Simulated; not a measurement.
Run report: Al16In15Sb33, geometry relaxation (part 3 of 3)

Continued. System: Al16In15Sb33 (defect cell, 64 atoms in the cell). Method: DFT PBE, scalar-relativistic, plane waves, PAW, no spin polarisation; cutoff 420 eV, 1×1×1 k-mesh, Gaussian smearing of 0.02 eV. The structure derives from a Materials Project entry. It belongs to a series of runs on one base structure; here: Sb on a In site (c), charge +0, atoms relaxed at the host's cell.

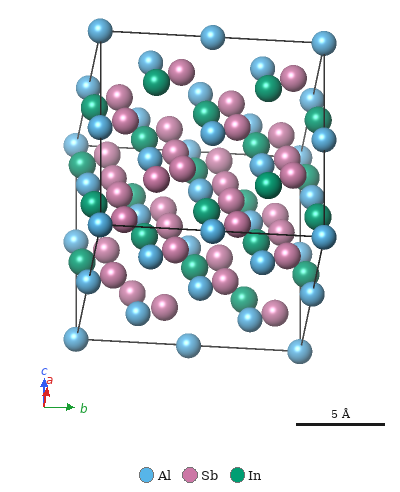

The geometry at step 3 of the log (spheres-only view of the cell of the calculation, seen at an oblique angle).

Trajectory as extended XYZ (Å, eV, eV/Å), 4 frames, from step=1 to step=4:
```
64
Lattice="9.0766 -9.0766 0.0000 9.0766 9.0766 0.0000 0.0000 0.0000 12.8614" Properties=species:S:1:pos:R:3:forces:R:3 step=1 energy=-306559.29950
Al    4.5383    0.0000    6.4307    0.1054  -0.0164   0.0932
Al    4.5383    0.0000    0.0000    0.0164  -0.1054  -0.0932
Al    9.0766   -4.5383    6.4307   -0.1054   0.0164   0.0932
Al    9.0766   -4.5383    0.0000   -0.0164   0.1054  -0.0932
Al    9.0766    0.0000    6.4307    0.0652  -0.0233   0.0300
Al    9.0766    0.0000    0.0000   -0.0233   0.0652  -0.0300
Al    9.0766    4.5383    6.4307    0.0652   0.0233   0.0300
Al    9.0766    4.5383    0.0000   -0.0233  -0.0652  -0.0300
Al    4.5383    4.5383    6.4307    0.1054   0.0164   0.0932
Al    4.5383    4.5383    0.0000    0.0164   0.1054  -0.0932
Al   13.6150    0.0000    6.4307   -0.0652  -0.0233   0.0300
Al   13.6150    0.0000    0.0000    0.0233   0.0652  -0.0300
Al    4.5383   -4.5383    6.4307   -0.0652   0.0233   0.0300
Al    4.5383   -4.5383    0.0000    0.0233  -0.0652  -0.0300
Al    0.0000    0.0000    6.4307   -0.1054  -0.0164   0.0932
Al    0.0000    0.0000    0.0000   -0.0164  -0.1054  -0.0932
Sb    2.2692    2.2692    3.2154    0.0000   0.0000   0.0000
In    2.2692    2.2692    9.6461    0.0000   0.0000   0.0000
In    6.8075   -2.2692    3.2154    0.0000   0.0000   0.0000
In    6.8075   -2.2692    9.6461    0.0000   0.0000   0.0000
In    6.8075    2.2692    3.2154    0.1181   0.0000   0.0702
In    6.8075    2.2692    9.6461    0.0424   0.0000   0.0545
In    6.8075    6.8075    3.2154    0.0000   0.0000   0.0000
In    6.8075    6.8075    9.6461    0.0000   0.0000   0.0000
In   11.3458   -2.2692    3.2154    0.0000   0.1181  -0.0702
In   11.3458   -2.2692    9.6461    0.0000   0.0424  -0.0545
In   11.3458    2.2692    3.2154    0.0000   0.0000   0.0000
In   11.3458    2.2692    9.6461    0.0000   0.0000   0.0000
In    2.2692   -2.2692    3.2154    0.0000  -0.1181  -0.0702
In    2.2692   -2.2692    9.6461    0.0000  -0.0424  -0.0545
In    6.8075   -6.8075    3.2154   -0.1181   0.0000   0.0702
In    6.8075   -6.8075    9.6461   -0.0424   0.0000   0.0545
Sb    4.5383    2.2692    1.4944    0.4741   0.0000  -0.3782
Sb    4.5383    2.2692    7.9251   -0.0286   0.0000  -0.0532
Sb    9.0766   -2.2692    1.4944    0.0029  -0.0391   0.0068
Sb    9.0766   -2.2692    7.9251    0.0963  -0.0494  -0.1028
Sb    9.0766    2.2692    1.4944   -0.0928   0.0000  -0.0395
Sb    9.0766    2.2692    7.9251   -0.0109   0.0000  -0.0266
Sb    9.0766    6.8075    1.4944    0.0029   0.0391   0.0068
Sb    9.0766    6.8075    7.9251    0.0963   0.0494  -0.1028
Sb   13.6150   -2.2692    1.4944   -0.0029  -0.0391   0.0068
Sb   13.6150   -2.2692    7.9251   -0.0963  -0.0494  -0.1028
Sb   13.6150    2.2692    1.4944    0.0928   0.0000  -0.0395
Sb   13.6150    2.2692    7.9251    0.0109   0.0000  -0.0266
Sb    4.5383   -2.2692    1.4944   -0.0029   0.0391   0.0068
Sb    4.5383   -2.2692    7.9251   -0.0963   0.0494  -0.1028
Sb    9.0766   -6.8075    1.4944   -0.4741   0.0000  -0.3782
Sb    9.0766   -6.8075    7.9251    0.0286   0.0000  -0.0532
Sb   11.3458   -4.5383    4.9363    0.0000   0.4741   0.3782
Sb   11.3458   -4.5383   11.3670    0.0000  -0.0286   0.0532
Sb    6.8075    0.0000    4.9363   -0.0391   0.0029  -0.0068
Sb    6.8075    0.0000   11.3670   -0.0494   0.0963   0.1028
Sb    6.8075    4.5383    4.9363   -0.0391  -0.0029  -0.0068
Sb    6.8075    4.5383   11.3670   -0.0494  -0.0963   0.1028
Sb   15.8841    0.0000    4.9363    0.0391   0.0029  -0.0068
Sb   15.8841    0.0000   11.3670    0.0494   0.0963   0.1028
Sb   11.3458    0.0000    4.9363    0.0000  -0.0928   0.0395
Sb   11.3458    0.0000   11.3670    0.0000  -0.0109   0.0266
Sb   11.3458    4.5383    4.9363    0.0000   0.0928   0.0395
Sb   11.3458    4.5383   11.3670    0.0000   0.0109   0.0266
Sb    2.2692    0.0000    4.9363    0.0000  -0.4741   0.3782
Sb    2.2692    0.0000   11.3670    0.0000   0.0286   0.0532
Sb    6.8075   -4.5383    4.9363    0.0391  -0.0029  -0.0068
Sb    6.8075   -4.5383   11.3670    0.0494  -0.0963   0.1028
64
Lattice="9.0766 -9.0766 0.0000 9.0766 9.0766 0.0000 0.0000 0.0000 12.8614" Properties=species:S:1:pos:R:3:forces:R:3 step=2 energy=-306559.32462
Al    4.5872   -0.0061    6.4737   -0.1476   0.0219  -0.1186
Al    4.5444   -0.0489   -0.0430   -0.0219   0.1476   0.1186
Al    9.0277   -4.5322    6.4737    0.1476  -0.0219  -0.1186
Al    9.0706   -4.4894   -0.0430    0.0219  -0.1476   0.1186
Al    9.0964   -0.0056    6.4414   -0.0324  -0.0287  -0.0480
Al    9.0710    0.0198   -0.0107   -0.0287  -0.0324   0.0480
Al    9.0964    4.5439    6.4414   -0.0324   0.0287  -0.0480
Al    9.0710    4.5186   -0.0107   -0.0287   0.0324   0.0480
Al    4.5872    4.5444    6.4737   -0.1476  -0.0219  -0.1186
Al    4.5444    4.5872   -0.0430   -0.0219  -0.1476   0.1186
Al   13.5952   -0.0056    6.4414    0.0324  -0.0287  -0.0480
Al   13.6206    0.0198   -0.0107    0.0287  -0.0324   0.0480
Al    4.5186   -4.5327    6.4414    0.0324   0.0287  -0.0480
Al    4.5439   -4.5581   -0.0107    0.0287   0.0324   0.0480
Al   -0.0489   -0.0061    6.4737    0.1476   0.0219  -0.1186
Al   -0.0061   -0.0489   -0.0430    0.0219   0.1476   0.1186
Sb    2.2692    2.2692    3.2154    0.0000   0.0000   0.0000
In    2.2692    2.2692    9.6461    0.0000   0.0000   0.0000
In    6.8075   -2.2692    3.2154    0.0000   0.0000   0.0000
In    6.8075   -2.2692    9.6461    0.0000   0.0000   0.0000
In    6.8672    2.2692    3.2494   -0.1668   0.0000  -0.0513
In    6.8256    2.2692    9.6577   -0.0562   0.0000  -0.0402
In    6.8075    6.8075    3.2154    0.0000   0.0000   0.0000
In    6.8075    6.8075    9.6461    0.0000   0.0000   0.0000
In   11.3458   -2.2094    3.1813    0.0000  -0.1668   0.0513
In   11.3458   -2.2511    9.6345    0.0000  -0.0562   0.0402
In   11.3458    2.2692    3.2154    0.0000   0.0000   0.0000
In   11.3458    2.2692    9.6461    0.0000   0.0000   0.0000
In    2.2692   -2.3289    3.1813    0.0000   0.1668   0.0513
In    2.2692   -2.2872    9.6345    0.0000   0.0562   0.0402
In    6.7478   -6.8075    3.2494    0.1668   0.0000  -0.0513
In    6.7894   -6.8075    9.6577    0.0562   0.0000  -0.0402
Sb    4.6948    2.2692    1.3782   -0.3192   0.0000   0.2404
Sb    4.5452    2.2692    7.9334    0.0404   0.0000   0.0548
Sb    9.0694   -2.2564    1.4850   -0.0083   0.0471  -0.0135
Sb    9.0984   -2.2722    7.9121   -0.1380   0.0539   0.1141
Sb    9.0633    2.2692    1.4846    0.1547   0.0000   0.0402
Sb    9.0797    2.2692    7.9192    0.0179   0.0000   0.0458
Sb    9.0694    6.7947    1.4850   -0.0083  -0.0471  -0.0135
Sb    9.0984    6.8105    7.9121   -0.1380  -0.0539   0.1141
Sb   13.6222   -2.2564    1.4850    0.0083   0.0471  -0.0135
Sb   13.5932   -2.2722    7.9121    0.1380   0.0539   0.1141
Sb   13.6283    2.2692    1.4846   -0.1547   0.0000   0.0402
Sb   13.6119    2.2692    7.9192   -0.0179   0.0000   0.0458
Sb    4.5456   -2.2819    1.4850    0.0083  -0.0471  -0.0135
Sb    4.5165   -2.2662    7.9121    0.1380  -0.0539   0.1141
Sb    8.9201   -6.8075    1.3782    0.3192   0.0000   0.2404
Sb    9.0697   -6.8075    7.9334   -0.0404   0.0000   0.0548
Sb   11.3458   -4.3818    5.0526    0.0000  -0.3192  -0.2404
Sb   11.3458   -4.5314   11.3587    0.0000   0.0404  -0.0548
Sb    6.8202   -0.0073    4.9457    0.0471  -0.0083   0.0135
Sb    6.8045    0.0218   11.3800    0.0539  -0.1380  -0.1141
Sb    6.8202    4.5456    4.9457    0.0471   0.0083   0.0135
Sb    6.8045    4.5165   11.3800    0.0539   0.1380  -0.1141
Sb   15.8714   -0.0073    4.9457   -0.0471  -0.0083   0.0135
Sb   15.8871    0.0218   11.3800   -0.0539  -0.1380  -0.1141
Sb   11.3458   -0.0133    4.9462    0.0000   0.1547  -0.0402
Sb   11.3458    0.0031   11.3729    0.0000   0.0179  -0.0458
Sb   11.3458    4.5516    4.9462    0.0000  -0.1547  -0.0402
Sb   11.3458    4.5353   11.3729    0.0000  -0.0179  -0.0458
Sb    2.2692   -0.1565    5.0526    0.0000   0.3192  -0.2404
Sb    2.2692   -0.0069   11.3587    0.0000  -0.0404  -0.0548
Sb    6.7947   -4.5310    4.9457   -0.0471   0.0083   0.0135
Sb    6.8105   -4.5601   11.3800   -0.0539   0.1380  -0.1141
64
Lattice="9.0766 -9.0766 0.0000 9.0766 9.0766 0.0000 0.0000 0.0000 12.8614" Properties=species:S:1:pos:R:3:forces:R:3 step=3 energy=-306559.45513
Al    4.5641   -0.0026    6.4534   -0.0150  -0.0014  -0.0075
Al    4.5409   -0.0257   -0.0227    0.0014   0.0150   0.0075
Al    9.0509   -4.5357    6.4534    0.0150   0.0014  -0.0075
Al    9.0740   -4.5126   -0.0227   -0.0014  -0.0150   0.0075
Al    9.0919   -0.0076    6.4355    0.0035   0.0013   0.0009
Al    9.0691    0.0153   -0.0048    0.0013   0.0035  -0.0009
Al    9.0919    4.5459    6.4355    0.0035  -0.0013   0.0009
Al    9.0691    4.5231   -0.0048    0.0013  -0.0035  -0.0009
Al    4.5641    4.5409    6.4534   -0.0150   0.0014  -0.0075
Al    4.5409    4.5641   -0.0227    0.0014  -0.0150   0.0075
Al   13.5997   -0.0076    6.4355   -0.0035   0.0013   0.0009
Al   13.6225    0.0153   -0.0048   -0.0013   0.0035  -0.0009
Al    4.5231   -4.5308    6.4355   -0.0035  -0.0013   0.0009
Al    4.5459   -4.5536   -0.0048   -0.0013  -0.0035  -0.0009
Al   -0.0257   -0.0026    6.4534    0.0150  -0.0014  -0.0075
Al   -0.0026   -0.0257   -0.0227   -0.0014   0.0150   0.0075
Sb    2.2692    2.2692    3.2154    0.0000   0.0000   0.0000
In    2.2692    2.2692    9.6461    0.0000   0.0000   0.0000
In    6.8075   -2.2692    3.2154    0.0000   0.0000   0.0000
In    6.8075   -2.2692    9.6461    0.0000   0.0000   0.0000
In    6.8359    2.2692    3.2387   -0.0063   0.0000   0.0012
In    6.8167    2.2692    9.6553    0.0064   0.0000  -0.0025
In    6.8075    6.8075    3.2154    0.0000   0.0000   0.0000
In    6.8075    6.8075    9.6461    0.0000   0.0000   0.0000
In   11.3458   -2.2408    3.1920    0.0000  -0.0063  -0.0012
In   11.3458   -2.2599    9.6369    0.0000   0.0064   0.0025
In   11.3458    2.2692    3.2154    0.0000   0.0000   0.0000
In   11.3458    2.2692    9.6461    0.0000   0.0000   0.0000
In    2.2692   -2.2976    3.1920    0.0000   0.0063  -0.0012
In    2.2692   -2.2784    9.6369    0.0000  -0.0064   0.0025
In    6.7791   -6.8075    3.2387    0.0063   0.0000   0.0012
In    6.7982   -6.8075    9.6553   -0.0064   0.0000  -0.0025
Sb    4.6308    2.2692    1.4267   -0.0509   0.0000   0.0289
Sb    4.5438    2.2692    7.9309   -0.0037   0.0000  -0.0031
Sb    9.0705   -2.2599    1.4864    0.0028  -0.0038   0.0044
Sb    9.0837   -2.2725    7.9197    0.0009   0.0038   0.0054
Sb    9.0715    2.2692    1.4950    0.0001   0.0000  -0.0034
Sb    9.0786    2.2692    7.9213   -0.0004   0.0000   0.0044
Sb    9.0705    6.7982    1.4864    0.0028   0.0038   0.0044
Sb    9.0837    6.8109    7.9197    0.0009  -0.0038   0.0054
Sb   13.6211   -2.2599    1.4864   -0.0028  -0.0038   0.0044
Sb   13.6079   -2.2725    7.9197   -0.0009   0.0038   0.0054
Sb   13.6201    2.2692    1.4950   -0.0001   0.0000  -0.0034
Sb   13.6130    2.2692    7.9213    0.0004   0.0000   0.0044
Sb    4.5445   -2.2784    1.4864   -0.0028   0.0038   0.0044
Sb    4.5312   -2.2658    7.9197   -0.0009  -0.0038   0.0054
Sb    8.9842   -6.8075    1.4267    0.0509   0.0000   0.0289
Sb    9.0711   -6.8075    7.9309    0.0037   0.0000  -0.0031
Sb   11.3458   -4.4458    5.0041    0.0000  -0.0509  -0.0289
Sb   11.3458   -4.5328   11.3612    0.0000  -0.0037   0.0031
Sb    6.8167   -0.0061    4.9443   -0.0038   0.0028  -0.0044
Sb    6.8041    0.0071   11.3724    0.0038   0.0009  -0.0054
Sb    6.8167    4.5445    4.9443   -0.0038  -0.0028  -0.0044
Sb    6.8041    4.5312   11.3724    0.0038  -0.0009  -0.0054
Sb   15.8748   -0.0061    4.9443    0.0038   0.0028  -0.0044
Sb   15.8875    0.0071   11.3724   -0.0038   0.0009  -0.0054
Sb   11.3458   -0.0051    4.9357    0.0000   0.0001   0.0034
Sb   11.3458    0.0020   11.3708    0.0000  -0.0004  -0.0044
Sb   11.3458    4.5434    4.9357    0.0000  -0.0001   0.0034
Sb   11.3458    4.5363   11.3708    0.0000   0.0004  -0.0044
Sb    2.2692   -0.0925    5.0041    0.0000   0.0509  -0.0289
Sb    2.2692   -0.0055   11.3612    0.0000   0.0037   0.0031
Sb    6.7982   -4.5322    4.9443    0.0038  -0.0028  -0.0044
Sb    6.8109   -4.5454   11.3724   -0.0038  -0.0009  -0.0054
64
Lattice="9.0766 -9.0766 0.0000 9.0766 9.0766 0.0000 0.0000 0.0000 12.8614" Properties=species:S:1:pos:R:3:forces:R:3 step=4 energy=-306559.45690
Al    4.5599   -0.0033    6.4515    0.0006  -0.0007   0.0017
Al    4.5417   -0.0215   -0.0208    0.0007  -0.0006  -0.0017
Al    9.0551   -4.5350    6.4515   -0.0006   0.0007   0.0017
Al    9.0733   -4.5168   -0.0208   -0.0007   0.0006  -0.0017
Al    9.0914   -0.0074    6.4350    0.0019  -0.0011   0.0006
Al    9.0692    0.0148   -0.0043   -0.0011   0.0019  -0.0006
Al    9.0914    4.5457    6.4350    0.0019   0.0011   0.0006
Al    9.0692    4.5235   -0.0043   -0.0011  -0.0019  -0.0006
Al    4.5599    4.5417    6.4515    0.0006   0.0007   0.0017
Al    4.5417    4.5599   -0.0208    0.0007   0.0006  -0.0017
Al   13.6002   -0.0074    6.4350   -0.0019  -0.0011   0.0006
Al   13.6224    0.0148   -0.0043    0.0011   0.0019  -0.0006
Al    4.5235   -4.5309    6.4350   -0.0019   0.0011   0.0006
Al    4.5457   -4.5531   -0.0043    0.0011  -0.0019  -0.0006
Al   -0.0215   -0.0033    6.4515   -0.0006  -0.0007   0.0017
Al   -0.0033   -0.0215   -0.0208   -0.0007  -0.0006  -0.0017
Sb    2.2692    2.2692    3.2154    0.0000   0.0000   0.0000
In    2.2692    2.2692    9.6461    0.0000   0.0000   0.0000
In    6.8075   -2.2692    3.2154    0.0000   0.0000   0.0000
In    6.8075   -2.2692    9.6461    0.0000   0.0000   0.0000
In    6.8322    2.2692    3.2385    0.0023   0.0000   0.0025
In    6.8171    2.2692    9.6518    0.0004   0.0000  -0.0012
In    6.8075    6.8075    3.2154    0.0000   0.0000   0.0000
In    6.8075    6.8075    9.6461    0.0000   0.0000   0.0000
In   11.3458   -2.2444    3.1922    0.0000   0.0023  -0.0025
In   11.3458   -2.2595    9.6404    0.0000   0.0004   0.0012
In   11.3458    2.2692    3.2154    0.0000   0.0000   0.0000
In   11.3458    2.2692    9.6461    0.0000   0.0000   0.0000
In    2.2692   -2.2939    3.1922    0.0000  -0.0023  -0.0025
In    2.2692   -2.2788    9.6404    0.0000  -0.0004   0.0012
In    6.7827   -6.8075    3.2385   -0.0023   0.0000   0.0025
In    6.7978   -6.8075    9.6518   -0.0004   0.0000  -0.0012
Sb    4.6206    2.2692    1.4341    0.0042   0.0000  -0.0024
Sb    4.5420    2.2692    7.9287    0.0015   0.0000   0.0008
Sb    9.0708   -2.2621    1.4865   -0.0010   0.0004  -0.0005
Sb    9.0852   -2.2719    7.9210   -0.0001  -0.0014  -0.0024
Sb    9.0700    2.2692    1.4954   -0.0012   0.0000   0.0004
Sb    9.0797    2.2692    7.9207   -0.0006   0.0000  -0.0011
Sb    9.0708    6.8004    1.4865   -0.0010  -0.0004  -0.0005
Sb    9.0852    6.8103    7.9210   -0.0001   0.0014  -0.0024
Sb   13.6208   -2.2621    1.4865    0.0010   0.0004  -0.0005
Sb   13.6064   -2.2719    7.9210    0.0001  -0.0014  -0.0024
Sb   13.6216    2.2692    1.4954    0.0012   0.0000   0.0004
Sb   13.6119    2.2692    7.9207    0.0006   0.0000  -0.0011
Sb    4.5442   -2.2762    1.4865    0.0010  -0.0004  -0.0005
Sb    4.5298   -2.2664    7.9210    0.0001   0.0014  -0.0024
Sb    8.9943   -6.8075    1.4341   -0.0042   0.0000  -0.0024
Sb    9.0729   -6.8075    7.9287   -0.0015   0.0000   0.0008
Sb   11.3458   -4.4560    4.9966    0.0000   0.0042   0.0024
Sb   11.3458   -4.5346   11.3635    0.0000   0.0015  -0.0008
Sb    6.8145   -0.0058    4.9442    0.0004  -0.0010   0.0005
Sb    6.8047    0.0085   11.3711   -0.0014  -0.0001   0.0024
Sb    6.8145    4.5442    4.9442    0.0004   0.0010   0.0005
Sb    6.8047    4.5298   11.3711   -0.0014   0.0001   0.0024
Sb   15.8771   -0.0058    4.9442   -0.0004  -0.0010   0.0005
Sb   15.8869    0.0085   11.3711    0.0014  -0.0001   0.0024
Sb   11.3458   -0.0066    4.9353    0.0000  -0.0012  -0.0004
Sb   11.3458    0.0031   11.3715    0.0000  -0.0006   0.0011
Sb   11.3458    4.5450    4.9353    0.0000   0.0012  -0.0004
Sb   11.3458    4.5352   11.3715    0.0000   0.0006   0.0011
Sb    2.2692   -0.0823    4.9966    0.0000  -0.0042   0.0024
Sb    2.2692   -0.0037   11.3635    0.0000  -0.0015  -0.0008
Sb    6.8004   -4.5325    4.9442   -0.0004   0.0010   0.0005
Sb    6.8103   -4.5468   11.3711    0.0014   0.0001   0.0024
```

Key numbers:

```csv
quantity,value
outcome,converged
electrons treated,738
free energy,−306559.4569 eV
Fermi energy,6.494 eV
gap on the k-point mesh,0.35 eV
final volume,2119.19 Å³
largest force (length of the vector) at the end,0.005 eV/Å
wall time,3.1 min (CPU time 11 min)
peak memory,2.9 GiB
```

Hardware: 4 threads of Intel Xeon at 2.5 GHz (Skylake/Cascade Lake). The machine was shared, and the program was a development build.
